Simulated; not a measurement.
**TlI: density, localisation and related maps**

The calculation's input:

```
crystal:
  lattice:
    - [4.2936587644, 0.0, 0.0]
    - [0.0, 4.1958944243, 0.0]
    - [0.0, 0.0, 4.1958944243]
  atoms:
    - { symbol: Tl, position: [0.0911579783, 0.0, 0.0] }
    - { symbol: I, position: [0.3531898237, 0.5, 0.5] }
basis:
  ecutwfc: 420
kpoints:
  mp_grid: { grid: [6, 6, 6] }
hamiltonian:
  xc: pbe
  dispersion: d3bj
scf:
  occupations: { method: gaussian, width: 0.05 }
output:
  forces: true
  stress: true
  eigenvalues: true
  write_density: true
  write_potential: true
  elf: true
  volumetric_format: npy
```

Launched as:

```sh
dft run input.yaml --threads 1 --pin off --max-ram 2048MiB --backend cpu --events-out ev --progress --plain --runs-dir out
```

Below, planes, directions and counts refer to the conventional cell (a = 4.20 Å, b = 4.20 Å, c = 4.29 Å, α = 90.00°, β = 90.00°, γ = 90.00°).

Space group P4mm; changed on purpose from its base cell (mode 4 frozen in at -0.616 Å, normal strain along x +0.0233); not relaxed (largest force 0.9 eV/Å); computed pressure about 4 GPa in this cell.

Computed with DFT PBE+D3(BJ), scalar-relativistic, plane waves, PAW.

The density is the valence pseudo-density of a PAW calculation; it isn't the true density close to the nuclei.

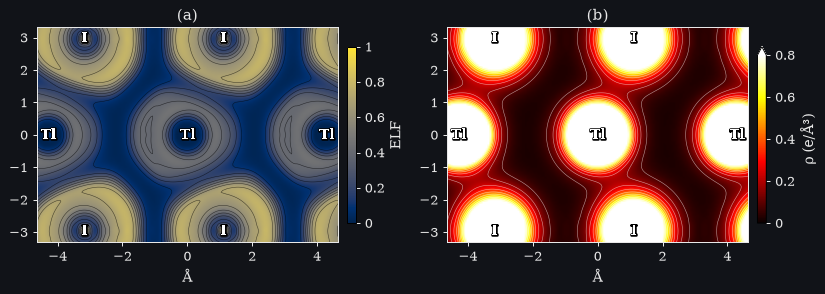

Figure 1. (a) ELF; (b) valence electron density on the (11̄0) plane of the conventional cell.

Read the bonding off the picture.

- Atoms in the plane: Tl and I.
- Tl–I (3.17 Å): ρ at the midpoint is about 0.2 e/Å³; the ELF is about 0.25 at the midpoint.
- Between the atoms the lowest density in this plane is 0.02 e/Å³.

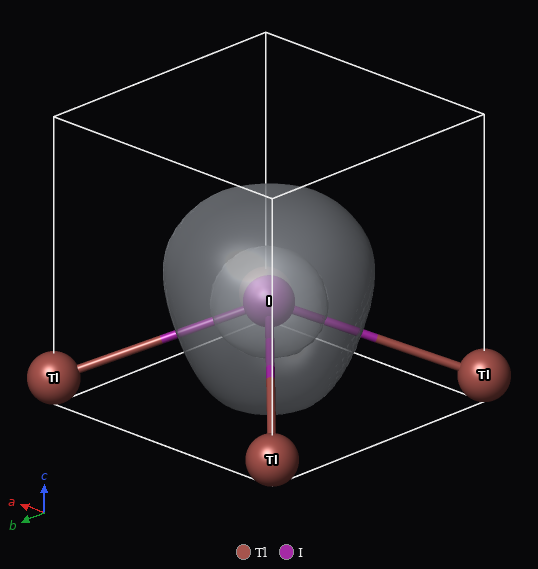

Figure 2. Isosurface of the electron localisation function at 0.6 (grey), seen at an oblique angle. Only the valence region is drawn (cores and ρ < 0.01 e/Å³ removed). Sticks mark near contacts.

Identify the bonds, lone pairs and shells in this picture.

At this value the surface marks out one region wrapped around I (its valence shell), counted in one cell of 2 atoms. Regions shared between cells count once.

Does the calculation make it a metal, or give it a gap?

It is gapped, with a Kohn–Sham gap of 1.4 eV on the k-point mesh (the band edges may lie off the mesh, which would make the gap smaller).

Time and hardware: the PBE+D3(BJ) single point behind this (2 atoms in its input) took 8.4 s on one thread of Arm Neoverse V1, with a peak memory of 0.36 GiB. The host was shared, and the program was a development build.
